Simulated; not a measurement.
SiO₂: single-point calculation (part 2 of 2)

SiO₂ (slab, 24 atoms in the cell); DFT r2SCAN, scalar-relativistic, plane waves, PAW, no spin polarisation; cutoff 500 eV, 6×6×1 k-mesh, Gaussian smearing of 0.05 eV. The structure derives from an entry of the Crystallography Open Database. It belongs to a series of runs on one base structure; here: (0 0 1) slab cut from the bulk.

Geometry of the input (Å; fractional positions):
```
4.9207  0.0000  0.0000
-2.4604  4.2615  0.0000
0.0000  0.0000  29.9685
O  0.8560  0.5868  0.2503
Si -0.0000  0.4689  0.2892
O  0.7308  0.1440  0.3105
O  0.1440  0.7308  0.3282
Si 0.4689  0.0000  0.3494
O  0.4132  0.2692  0.3707
O  0.5868  0.8560  0.3884
Si 0.5311  0.5311  0.4097
O  0.8560  0.5868  0.4309
O  0.2692  0.4132  0.4486
Si -0.0000  0.4689  0.4699
O  0.7308  0.1440  0.4912
O  0.1440  0.7308  0.5088
Si 0.4689  0.0000  0.5301
O  0.4132  0.2692  0.5514
O  0.5868  0.8560  0.5691
Si 0.5311  0.5311  0.5903
O  0.8560  0.5868  0.6116
O  0.2692  0.4132  0.6293
Si -0.0000  0.4689  0.6506
O  0.7308  0.1440  0.6718
O  0.1440  0.7308  0.6895
Si 0.4689  0.0000  0.7108
O  0.5868  0.8560  0.7497
```

**Output, continued**
```
--- Forces (eV/Å), atoms counted from 1 ---
  atom   1  O      2.95560228    -1.01804729     1.61714134
  atom   2  Si    -5.50589947     1.50436344    -2.79175545
  atom   3  O      0.91946416    -0.43658778     0.58579904
  atom   4  O      1.16153204    -0.13268638     0.67951990
  atom   5  Si     0.56838462     0.11067318    -0.12538822
  atom   6  O     -0.10402747    -0.04688580    -0.12703350
  atom   7  O      0.03449598    -0.06451784     0.13706177
  atom   8  Si    -0.03640201     0.11425669     0.03592850
  atom   9  O     -0.00461492    -0.01148625    -0.00916399
  atom  10  O      0.00833777    -0.01712209    -0.00304493
  atom  11  Si     0.00298642    -0.00004226     0.00084206
  atom  12  O     -0.00057404    -0.00151672     0.00549304
  atom  13  O     -0.00102909    -0.00125561    -0.00549382
  atom  14  Si    -0.00152919     0.00256581    -0.00084467
  atom  15  O     -0.01899750    -0.00134248     0.00304551
  atom  16  O     -0.00763952    -0.00974216     0.00916475
  atom  17  Si     0.11714914     0.02560369    -0.03592584
  atom  18  O     -0.07311815    -0.00238423    -0.13705956
  atom  19  O      0.01140928    -0.11353216     0.12703510
  atom  20  Si    -0.18834682     0.54757088     0.12538909
  atom  21  O     -0.69567545     0.93957848    -0.67952756
  atom  22  O     -0.83783059     0.57798147    -0.58580591
  atom  23  Si     4.05575597    -4.01606306     2.79175065
  atom  24  O     -2.35945063     2.05060112    -1.61713332
  max |Σ_I F_I| component: 1.74e-5 eV/Å
--- Stress (GPa, compression-positive) ---
       -1.579746       0.961155      -0.480839
        0.961156      -0.469895       0.277610
       -0.480838       0.277616      -0.392792
  P = ⅓ Tr σ = -0.8141 GPa (-8.141 kbar)
--- Band table (eV; the first three rows and the last of 20) ---
  k-point 0: bands = ["-25.2861", "-25.0727", "-24.7442", "-24.3475", "-23.9433", "-23.5957", "-23.3507", "-23.2317", "-23.2276", "-23.2208", "-23.2064", "-23.1916", "-23.0500", "-23.0487", "-19.3003", "-19.3003", "-14.1840", "-13.7159", "-13.0396", "-12.2644", "-11.5137", "-10.9307", "-10.5990", "-10.5493", "-10.5456", "-10.4519", "-10.3339", "-10.1091", "-9.8820", "-9.7222", "-8.0075", "-7.9598", "-7.8621", "-7.7495", "-7.6850", "-7.6411", "-7.5557", "-7.5192", "-7.2796", "-6.9655", "-6.9087", "-6.8689", "-6.7504", "-6.6726", "-6.6002", "-6.5110", "-6.4942", "-6.4523", "-6.1396", "-6.0684", "-5.9812", "-5.6402", "-5.4698", "-5.3671", "-5.3352", "-5.2138", "-5.1802", "-5.1616", "-4.5585", "-4.5580", "-2.7892", "-2.7891", "-2.3251", "-2.3248", "-0.9783", "-0.9709", "2.0631", "3.0882", "4.1694", "4.8269", "4.8552", "5.0597", "5.0839", "5.2071", "5.3043", "5.5996", "5.6103", "5.7373", "6.0418", "6.1437", "6.6762", "6.7336", "6.8077", "6.8489", "7.1822", "7.3231", "7.5375", "7.5903"]
  k-point 1: bands = ["-25.2093", "-25.0139", "-24.6819", "-24.3238", "-23.9389", "-23.6487", "-23.4070", "-23.3205", "-23.2514", "-23.2297", "-23.2211", "-23.2042", "-23.0988", "-23.0892", "-19.2953", "-19.2942", "-14.0050", "-13.6068", "-12.9155", "-12.2532", "-11.5556", "-11.0825", "-10.7169", "-10.4756", "-10.4615", "-10.3876", "-10.2915", "-10.1072", "-9.9722", "-9.7918", "-8.0875", "-8.0019", "-7.8475", "-7.8048", "-7.6576", "-7.6089", "-7.5368", "-7.4768", "-7.2580", "-7.0670", "-6.9279", "-6.8392", "-6.7814", "-6.6651", "-6.6016", "-6.5231", "-6.4754", "-6.3807", "-6.1161", "-6.0497", "-5.9305", "-5.7462", "-5.5949", "-5.4350", "-5.3769", "-5.2552", "-5.1947", "-5.1281", "-4.5859", "-4.5775", "-2.8160", "-2.7740", "-2.3577", "-2.3431", "-0.8723", "-0.7854", "2.4223", "3.3140", "4.2854", "4.9343", "4.9933", "5.0424", "5.1185", "5.2950", "5.3627", "5.5762", "5.6859", "5.8795", "6.1150", "6.2176", "6.5536", "6.8075", "6.8898", "6.9400", "7.1242", "7.2886", "7.4146", "7.5253"]
  k-point 2: bands = ["-25.0096", "-24.8854", "-24.5082", "-24.3086", "-23.9371", "-23.7651", "-23.6229", "-23.5241", "-23.2842", "-23.2599", "-23.2365", "-23.2257", "-23.1628", "-23.1443", "-19.2863", "-19.2827", "-13.5822", "-13.4285", "-12.5779", "-12.2455", "-11.5502", "-11.3179", "-10.9592", "-10.6945", "-10.4131", "-10.3646", "-10.2143", "-10.0190", "-9.9295", "-9.8349", "-8.1905", "-8.1160", "-7.9503", "-7.7995", "-7.6531", "-7.6202", "-7.4830", "-7.4078", "-7.2700", "-7.1028", "-6.9736", "-6.8543", "-6.7514", "-6.6500", "-6.5990", "-6.5073", "-6.4238", "-6.2184", "-6.0727", "-6.0319", "-5.9515", "-5.8541", "-5.8065", "-5.6563", "-5.5103", "-5.3174", "-5.2016", "-5.1115", "-4.6480", "-4.5927", "-2.8590", "-2.7416", "-2.4162", "-2.3731", "-0.7162", "-0.4421", "3.3175", "3.9091", "4.5760", "4.9676", "5.1690", "5.2331", "5.4490", "5.4577", "5.6226", "5.7458", "5.9778", "6.0143", "6.2384", "6.3183", "6.4125", "6.5266", "6.7615", "6.8594", "7.2599", "7.3292", "7.5379", "7.5917"]
  k-point 19: bands = ["-24.8424", "-24.6011", "-24.5954", "-24.3957", "-24.3792", "-23.8705", "-23.4955", "-23.4914", "-23.3075", "-23.2915", "-23.2584", "-23.2290", "-23.0630", "-23.0626", "-19.2971", "-19.2971", "-13.3594", "-12.9602", "-12.9447", "-12.3861", "-12.3288", "-11.2432", "-10.6597", "-10.4828", "-10.3981", "-10.1982", "-10.1169", "-10.0704", "-9.8482", "-9.6803", "-8.2291", "-8.1887", "-8.1446", "-8.0378", "-8.0297", "-7.6165", "-7.4673", "-7.4517", "-7.4175", "-7.1670", "-7.0480", "-6.8846", "-6.8380", "-6.6342", "-6.4672", "-6.3655", "-6.3033", "-6.1921", "-6.0789", "-6.0013", "-5.9411", "-5.7947", "-5.7218", "-5.5524", "-5.3628", "-5.2870", "-5.2803", "-5.0946", "-4.7209", "-4.7202", "-2.8356", "-2.8355", "-2.3629", "-2.3628", "-0.1766", "-0.1764", "4.1933", "4.7028", "4.8106", "4.8491", "5.3382", "5.4643", "5.4656", "5.6970", "5.7076", "5.7283", "5.8363", "6.1054", "6.2224", "6.3431", "6.4626", "6.6479", "6.7512", "6.8833", "7.0747", "7.3224", "7.5013", "7.6157"]
```

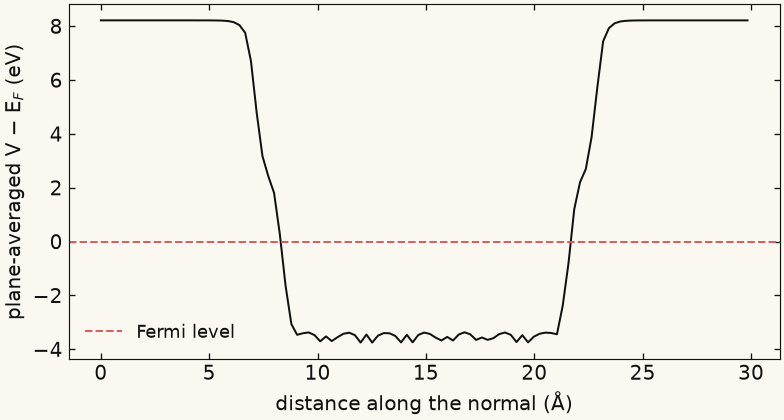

**Figure 1.** Plane average of the electrostatic potential energy of an electron across the cell, from the Fermi level. The vacuum level lies 8.22 eV above the Fermi level.

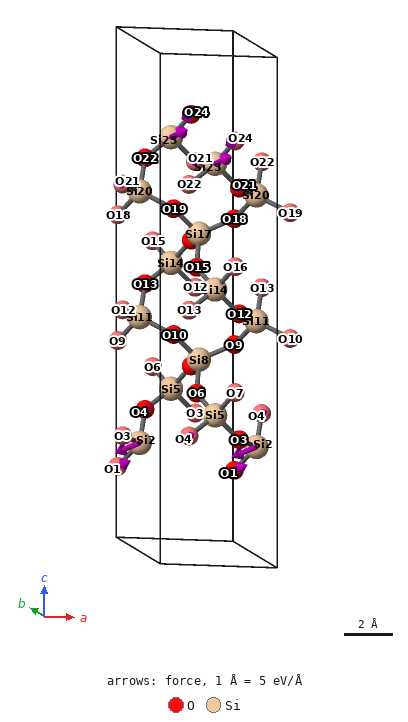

**Figure 2.** Forces on the atoms as pink arrows (ball-and-stick view of the cell of the calculation, with the vacuum cut short, seen slightly off an axis; neighbours outside the cell are drawn fainter; atoms are numbered from 1 in the order of the input); the smallest are left out. The largest act on Si2, Si23 (6.35 eV/Å); O1, O24 (3.52 eV/Å). The geometry is not a stationary point of this energy.

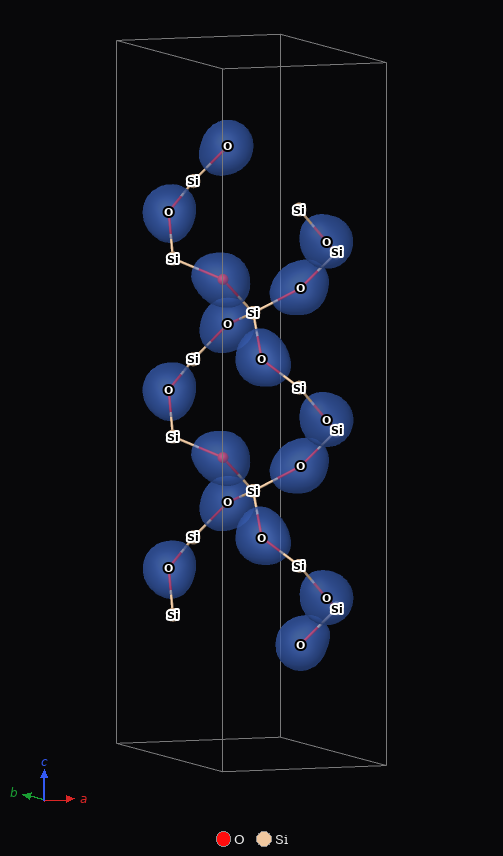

**Figure 3.** Isosurface of the valence electron density at 0.8 e/Å³ (blue), seen at an oblique angle. Sticks mark near contacts. At this value the density breaks into separate islands; it holds about 65 % of the electrons treated as valence. On the grid the lowest density along these lines, outside the cores, is 1.1 e/Å³ (Si–O, 1.61 Å). The plotted fields are those of the smooth pseudo-waves, so they aren't physical inside the PAW spheres.

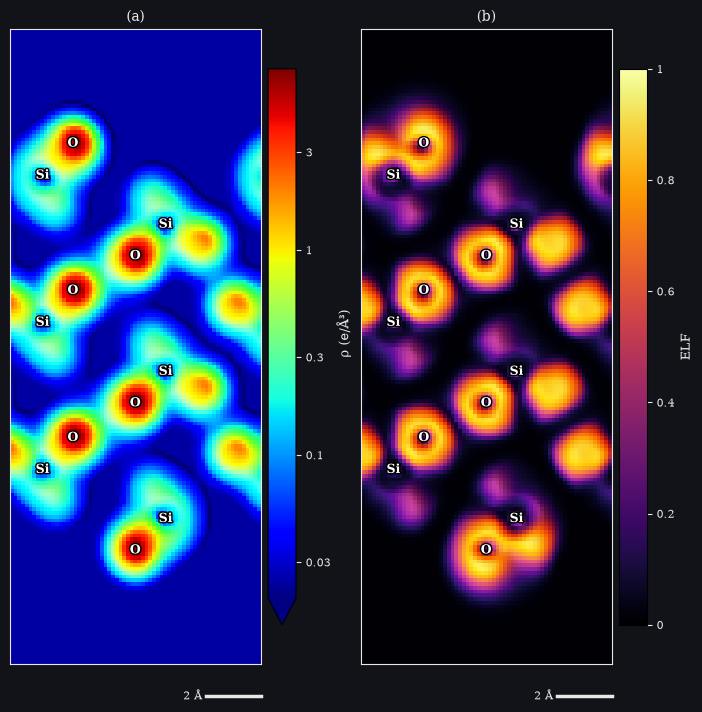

**Figure 4.** (a) valence electron density; (b) ELF on the (110) plane of the calculation cell, a cut from vacuum to vacuum. The section cuts through O and Si sites. Si–O (1.62 Å): ρ is about 1.3 e/Å³ halfway; the ELF peaks at about 0.80 between the atoms, which marks a shared but strongly polarised pair. The density dies away to nearly zero in the vacuum.

**Summary**

- outcome: converged
- electrons treated: 128
- free energy: −14230.8138 eV
- vacuum level above the Fermi level, top face: 8.22 eV
- vacuum level above the Fermi level, bottom face: 8.22 eV
- Fermi energy: −1.651 eV
- gap on the k-point mesh: 1.35 eV
- vacuum level above the Fermi level (upper face): 8.22 eV
- largest force (length of the vector): 6.354 eV/Å
- wall time: 98 s (CPU time 3.2 min)
- peak memory: 2.5 GiB

**Notes**

Warnings of the run: the exchange-correlation potential is rough where the density is thin.

Hardware: 2 threads of Intel Xeon 6975P-C (Granite Rapids). The host was shared, and the program was a development build.
